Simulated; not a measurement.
**BaSb₁₂Ru₄: band-structure calculation (part 2 of 2)**

The same run, continued: BaSb₁₂Ru₄ (Im-3, 17 atoms in the cell); DFT PBE, spin-orbit coupling, plane waves, PAW; cutoff 420 eV, 6×6×6 k-mesh, Gaussian smearing of 0.1 eV. The structure derives from a Materials Project entry.

## Output, continued
```
  k-point 2: bands = ["-59.5125", "-59.5125", "-59.5125", "-59.5125", "-59.5125", "-59.5125", "-59.5125", "-59.5125", "-31.9034", "-31.9034", ... 96 levels left out ..., "-15.8417", "-15.8417", "-15.8410", "-15.8410", "-15.8385", "-15.8385", "-15.8376", "-15.8376", "-15.8347", "-15.8347", "-15.8337", "-15.8337", "-15.8308", "-15.8308", "-15.8298", "-15.8298", "-15.8275", "-15.8275", "-15.8269", "-15.8269", "-15.8210", "-15.8210", "-15.8169", "-15.8169", "-15.8150", "-15.8150", "-15.8136", "-15.8136", "-15.8056",
      "-15.8056", "-15.8042", "-15.8042", "-15.8029", "-15.8029", "-15.7960", "-15.7960", "-15.7952", "-15.7952", "-15.7923", "-15.7923", "-15.7914", "-15.7914", "-15.7882", "-15.7882", "-15.7873", "-15.7873", "-15.3856", "-15.3856", "-2.1667", "-2.1667", "-0.2927", "-0.2927", "-0.2560", "-0.2560", "0.8510", "0.8510", "1.7356", "1.7356", "2.2326", "2.2326", "2.7714", "2.7714", "2.8937", "2.8937", "3.1883", "3.1883", "3.2664", "3.2664", "3.3460",
      "3.3460", "3.6847", "3.6847", "4.4359", "4.4359", "4.6266", "4.6266", "4.6715", "4.6715", "7.5157", "7.5157", "7.5994", "7.5994", "8.0506", "8.0506", "8.1810", "8.1810", "8.2674", "8.2674", "8.3514", "8.3514", "8.5329", "8.5329", "8.8623", "8.8623", "8.9650", "8.9650", "9.0104", "9.0104", "9.1328", "9.1328", "9.3378", "9.3378", "9.5921", "9.5921", "9.7552", "9.7552", "9.8863", "9.8863", "10.0270",
      "10.0270", "10.0645", "10.0645", "10.3951", "10.3951", "10.5398", "10.5398", "10.5526", "10.5526", "10.7520", "10.7520", "10.8036", "10.8036", "10.9238", "10.9238", "10.9486", "10.9486", "10.9960", "10.9960", "11.1002", "11.1002", "11.1527", "11.1527", "11.1949", "11.1949", "11.4765", "11.4765", "11.5586", "11.5586", "11.6702", "11.6702", "11.7655", "11.7655", "11.7895", "11.7895", "11.8900", "11.8900", "12.0558", "12.0558", "12.1785",
      "12.1785", "13.4296", "13.4296", "13.5587", "13.5587", "13.7599", "13.7599", "13.8843", "13.8843", "14.0402", "14.0402", "14.1440", "14.1440", "14.3421", "14.3421", "14.6332", "14.6332", "14.7155", "14.7155", "15.0273", "15.0273", "15.1869", "15.1869", "15.2475", "15.2475", "15.2893", "15.2893", "15.5518", "15.5518", "15.5727", "15.5727", "15.9800", "15.9800", "16.3152", "16.3152", "16.5232", "16.5232", "16.7409", "16.7409", "16.8726",
      "16.8726", "16.9826", "16.9826", "17.1173", "17.1173", "17.3877", "17.3877", "17.6055", "17.6055", "17.6749", "17.6749"]
  k-point 17: bands = ["-59.5125", "-59.5125", "-59.5125", "-59.5125", "-59.5125", "-59.5125", "-59.5124", "-59.5124", "-31.9036", "-31.9036", ... 96 levels left out ..., "-15.8454", "-15.8454", "-15.8438", "-15.8438", "-15.8373", "-15.8373", "-15.8361", "-15.8361", "-15.8361", "-15.8361", "-15.8360", "-15.8360", "-15.8297", "-15.8297", "-15.8267", "-15.8267", "-15.8267", "-15.8267", "-15.8198", "-15.8198", "-15.8198", "-15.8198", "-15.8124", "-15.8124", "-15.8122", "-15.8122", "-15.8117", "-15.8117", "-15.8117",
      "-15.8117", "-15.8070", "-15.8070", "-15.8070", "-15.8070", "-15.7947", "-15.7947", "-15.7947", "-15.7947", "-15.7937", "-15.7937", "-15.7928", "-15.7928", "-15.7870", "-15.7870", "-15.7870", "-15.7870", "-15.3858", "-15.3858", "-2.1703", "-2.1703", "-0.2798", "-0.2798", "-0.2798", "-0.2798", "1.5028", "1.5028", "1.5028", "1.5028", "2.2106", "2.2106", "2.2899", "2.2899", "2.2899", "2.2899", "2.4526", "2.4526", "3.7640", "3.7640", "3.7903",
      "3.7903", "3.7903", "3.7903", "4.7604", "4.7604", "4.8034", "4.8034", "4.8034", "4.8034", "8.1976", "8.1976", "8.1994", "8.1994", "8.2220", "8.2220", "8.2220", "8.2220", "8.2695", "8.2695", "8.3432", "8.3432", "8.3432", "8.3432", "8.4863", "8.4863", "9.1821", "9.1821", "9.1821", "9.1821", "9.4524", "9.4524", "9.4524", "9.4524", "9.9077", "9.9077", "9.9077", "9.9077", "9.9421", "9.9421", "10.1969",
      "10.1969", "10.2454", "10.2454", "10.2596", "10.2596", "10.2596", "10.2596", "10.2786", "10.2786", "10.2786", "10.2786", "10.5909", "10.5909", "10.5909", "10.5909", "10.6134", "10.6134", "10.8111", "10.8111", "10.8504", "10.8504", "10.9870", "10.9870", "10.9870", "10.9870", "11.0552", "11.0552", "11.0552", "11.0552", "11.1701", "11.1701", "11.1701", "11.1701", "11.1745", "11.1745", "11.6167", "11.6167", "11.6167", "11.6167", "11.7272",
      "11.7272", "13.6064", "13.6064", "13.6533", "13.6533", "13.6533", "13.6533", "13.9623", "13.9623", "13.9623", "13.9623", "14.0701", "14.0701", "14.9229", "14.9229", "14.9229", "14.9229", "15.0601", "15.0601", "15.1187", "15.1187", "15.2408", "15.2408", "15.2408", "15.2408", "16.3099", "16.3099", "16.4477", "16.4477", "16.5302", "16.5302", "16.5302", "16.5302", "16.7466", "16.7466", "16.7466", "16.7466", "16.8009", "16.8009", "16.8009",
      "16.8009", "17.0403", "17.0403", "18.1375", "18.1375", "18.1375", "18.1375", "18.1892", "18.1892", "18.1919", "18.1919"]
--- Löwdin populations: 17 sites ---
  site symbol       q [e]
     0     Ba      8.3141
     1     Sb     14.9500
     2     Sb     14.9500
     3     Sb     14.9500
     4     Sb     14.9500
     5     Sb     14.9500
     6     Sb     14.9500
     7     Sb     14.9500
     8     Sb     14.9500
     9     Sb     14.9500
    10     Sb     14.9500
    11     Sb     14.9500
    12     Sb     14.9500
    13     Ru     16.2577
    14     Ru     16.2577
    15     Ru     16.2577
    16     Ru     16.2577
  spilling = 0.004942 (of n_electrons = 254.000000)
```

## File populations.tsv
```
# site	symbol	l	j	q
# orbitals = lowdin
# n_electrons = 254.000000
# spilling = 0.004942
0	Ba	0_5S	0.5	1.962455
0	Ba	0_6S	0.5	0.392097
0	Ba	1_5P	0.5	1.989179
0	Ba	1_5P	1.5	3.970351
1	Sb	0_5S	0.5	1.685996
1	Sb	1_5P	0.5	1.166976
1	Sb	1_5P	1.5	2.099856
1	Sb	2_4D	1.5	3.998892
1	Sb	2_4D	2.5	5.998256
2	Sb	0_5S	0.5	1.685996
2	Sb	1_5P	0.5	1.166976
2	Sb	1_5P	1.5	2.099856
2	Sb	2_4D	1.5	3.998892
2	Sb	2_4D	2.5	5.998256
3	Sb	0_5S	0.5	1.685996
3	Sb	1_5P	0.5	1.166976
3	Sb	1_5P	1.5	2.099856
3	Sb	2_4D	1.5	3.998892
3	Sb	2_4D	2.5	5.998256
4	Sb	0_5S	0.5	1.685996
4	Sb	1_5P	0.5	1.166976
4	Sb	1_5P	1.5	2.099856
4	Sb	2_4D	1.5	3.998892
4	Sb	2_4D	2.5	5.998256
5	Sb	0_5S	0.5	1.685996
5	Sb	1_5P	0.5	1.166976
5	Sb	1_5P	1.5	2.099856
5	Sb	2_4D	1.5	3.998892
5	Sb	2_4D	2.5	5.998256
6	Sb	0_5S	0.5	1.685996
6	Sb	1_5P	0.5	1.166976
6	Sb	1_5P	1.5	2.099856
6	Sb	2_4D	1.5	3.998892
6	Sb	2_4D	2.5	5.998256
7	Sb	0_5S	0.5	1.685996
7	Sb	1_5P	0.5	1.166976
7	Sb	1_5P	1.5	2.099856
7	Sb	2_4D	1.5	3.998892
7	Sb	2_4D	2.5	5.998256
8	Sb	0_5S	0.5	1.685996
8	Sb	1_5P	0.5	1.166976
8	Sb	1_5P	1.5	2.099856
8	Sb	2_4D	1.5	3.998892
8	Sb	2_4D	2.5	5.998256
9	Sb	0_5S	0.5	1.685996
9	Sb	1_5P	0.5	1.166976
9	Sb	1_5P	1.5	2.099856
9	Sb	2_4D	1.5	3.998892
9	Sb	2_4D	2.5	5.998256
10	Sb	0_5S	0.5	1.685996
10	Sb	1_5P	0.5	1.166976
10	Sb	1_5P	1.5	2.099856
10	Sb	2_4D	1.5	3.998892
10	Sb	2_4D	2.5	5.998256
11	Sb	0_5S	0.5	1.685996
11	Sb	1_5P	0.5	1.166976
11	Sb	1_5P	1.5	2.099856
11	Sb	2_4D	1.5	3.998892
11	Sb	2_4D	2.5	5.998256
12	Sb	0_5S	0.5	1.685996
12	Sb	1_5P	0.5	1.166976
12	Sb	1_5P	1.5	2.099856
12	Sb	2_4D	1.5	3.998892
12	Sb	2_4D	2.5	5.998256
13	Ru	0_4S	0.5	1.960959
13	Ru	0_5S	0.5	0.618002
13	Ru	1_4P	0.5	1.997481
13	Ru	1_4P	1.5	3.993943
13	Ru	2_4D	1.5	3.189526
13	Ru	2_4D	2.5	4.497806
14	Ru	0_4S	0.5	1.960959
14	Ru	0_5S	0.5	0.618002
14	Ru	1_4P	0.5	1.997481
14	Ru	1_4P	1.5	3.993943
14	Ru	2_4D	1.5	3.189526
14	Ru	2_4D	2.5	4.497806
15	Ru	0_4S	0.5	1.960959
15	Ru	0_5S	0.5	0.618002
15	Ru	1_4P	0.5	1.997481
15	Ru	1_4P	1.5	3.993943
15	Ru	2_4D	1.5	3.189526
15	Ru	2_4D	2.5	4.497806
16	Ru	0_4S	0.5	1.960959
16	Ru	0_5S	0.5	0.618002
16	Ru	1_4P	0.5	1.997481
16	Ru	1_4P	1.5	3.993943
16	Ru	2_4D	1.5	3.189526
16	Ru	2_4D	2.5	4.497806
```

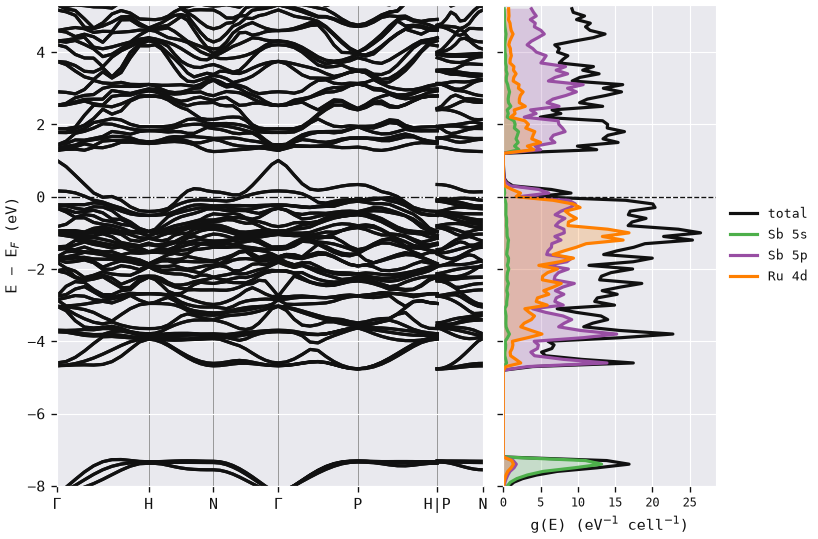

Figure 1. Band structure along Γ–H–N–Γ–P–H|P–N and density of states (projected on Löwdin-orthogonalised atomic shells), with energies from the Fermi level. Bands cross the Fermi level: a metal at this level of theory.

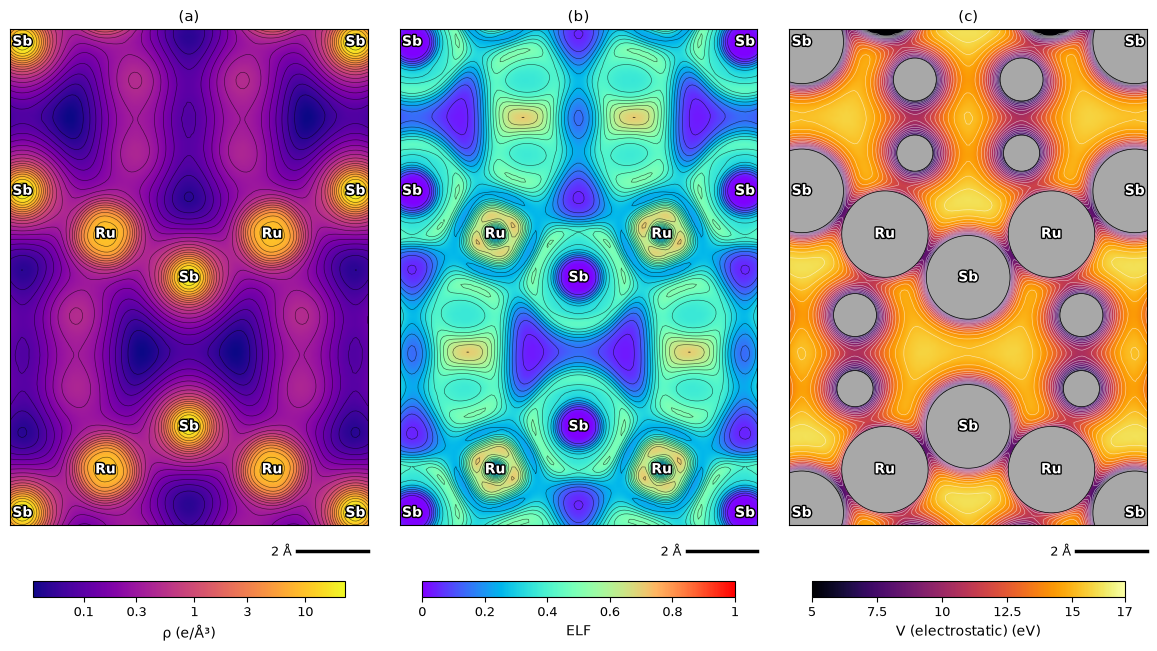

Figure 2. (a) valence charge density (pseudo); (b) electron localisation function; (c) electrostatic potential energy of an electron on the (011̄) plane of the conventional cell. Grey discs, where drawn, cover atomic cores. Atoms in the plane: Sb and Ru. Sb–Ru (2.66 Å): ρ at the midpoint is about 0.44 e/Å³; the ELF is about 0.45 at the midpoint; no shared electron pair. Away from the nuclei the density in this plane falls to 0.03 e/Å³ at its lowest. The strong features right at Ru lie inside the PAW spheres (semicore, d or f shells) and say nothing about bonding. Outside the cores the potential energy rises away from the atoms and is highest about 2.1 Å from the nearest atoms; outside the discs it spans about 10 eV, and its zero is arbitrary. The fields are those of the smooth PAW valence density.

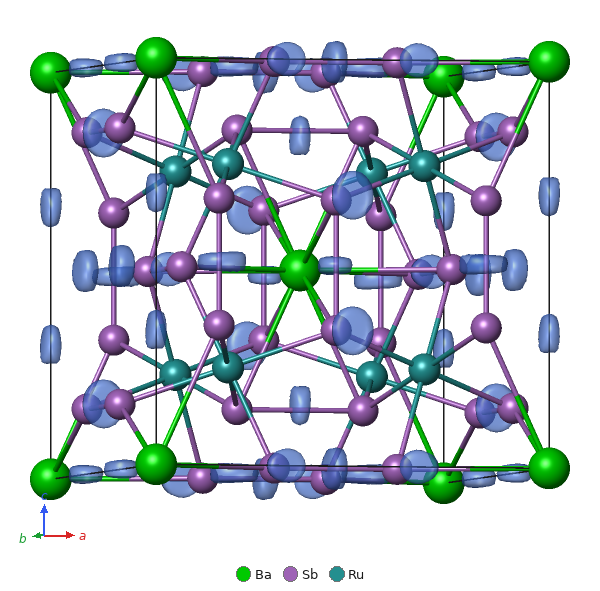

Figure 3. Isosurface of the ELF at 0.6 (blue), seen at an oblique angle. Only the valence region is drawn (cores and ρ < 0.01 e/Å³ removed). Sticks mark near contacts. The outline is the cell set on symmetry axes. Profiles from the grid: Sb–Ru (2.66 Å): the ELF is about 0.45 at the midpoint (no localised pair between them). Sb–Sb (2.95 Å): the ELF peaks at about 0.70 between the atoms.

This output came from the following input.

## The input
```yaml
crystal:
  lattice:
    - [-4.7172088057, 4.7172088057, 4.7172088057]
    - [4.7172088057, -4.7172088057, 4.7172088057]
    - [4.7172088057, 4.7172088057, -4.7172088057]
  atoms:
    - { symbol: Ba, position: [0.0, 0.0, 0.0] }
    - { symbol: Sb, position: [0.160181771, 0.6562948001, 0.8164765711] }
    - { symbol: Sb, position: [0.160181771, 0.3437051999, 0.503886971] }
    - { symbol: Sb, position: [0.8164765711, 0.160181771, 0.6562948001] }
    - { symbol: Sb, position: [0.6562948001, 0.496113029, 0.839818229] }
    - { symbol: Sb, position: [0.496113029, 0.839818229, 0.6562948001] }
    - { symbol: Sb, position: [0.3437051999, 0.1835234289, 0.839818229] }
    - { symbol: Sb, position: [0.503886971, 0.160181771, 0.3437051999] }
    - { symbol: Sb, position: [0.3437051999, 0.503886971, 0.160181771] }
    - { symbol: Sb, position: [0.6562948001, 0.8164765711, 0.160181771] }
    - { symbol: Sb, position: [0.1835234289, 0.839818229, 0.3437051999] }
    - { symbol: Sb, position: [0.839818229, 0.6562948001, 0.496113029] }
    - { symbol: Sb, position: [0.839818229, 0.3437051999, 0.1835234289] }
    - { symbol: Ru, position: [0.0, 0.0, 0.5] }
    - { symbol: Ru, position: [0.5, 0.0, 0.0] }
    - { symbol: Ru, position: [0.0, 0.5, 0.0] }
    - { symbol: Ru, position: [0.5, 0.5, 0.5] }
basis:
  ecutwfc: 420
kpoints:
  mp_grid: { grid: [6, 6, 6] }
  band_path:
    path:
      - [[0.0, 0.0, 0.0], [0.5, -0.5, 0.5], [0.0, 0.0, 0.5], [0.0, 0.0, 0.0], [0.25, 0.25, 0.25], [0.5, -0.5, 0.5]]
      - [[0.25, 0.25, 0.25], [0.0, 0.0, 0.5]]
    npoints: 10
hamiltonian:
  xc: pbe
scf:
  occupations: { method: gaussian, width: 0.1 }
output:
  forces: true
  stress: true
  eigenvalues: true
  populations: true
  dos: { projected: true, de: 0.02 }
  bader: false
  write_density: true
  write_potential: true
  elf: true
  volumetric_format: npy
magnetization:
  noncollinear: true
  spin_orbit: true
```

Run as:
```bash
dft run input.yaml --threads 8 --pin off --max-ram 22528MiB --backend cpu --events-out ev --progress --plain --runs-dir out
```

## Results in brief

```tsv
quantity	value
outcome	converged
space group (tolerance 0.01 Å)	Im-3 (204)
electrons treated	254
free energy	−107323.6274 eV
Fermi energy	12.136 eV
gap on the k-point mesh	none (metallic)
net moment of the cell	0.00 μB
integrated absolute moment	0.00 μB
pressure	0.08 GPa
largest force (length of the vector)	0.035 eV/Å
hardware	8 threads of Arm Neoverse V1, 24 GiB of memory available, shared host
wall time	17 min (CPU time 2.2 h)
peak memory	17 GiB
```
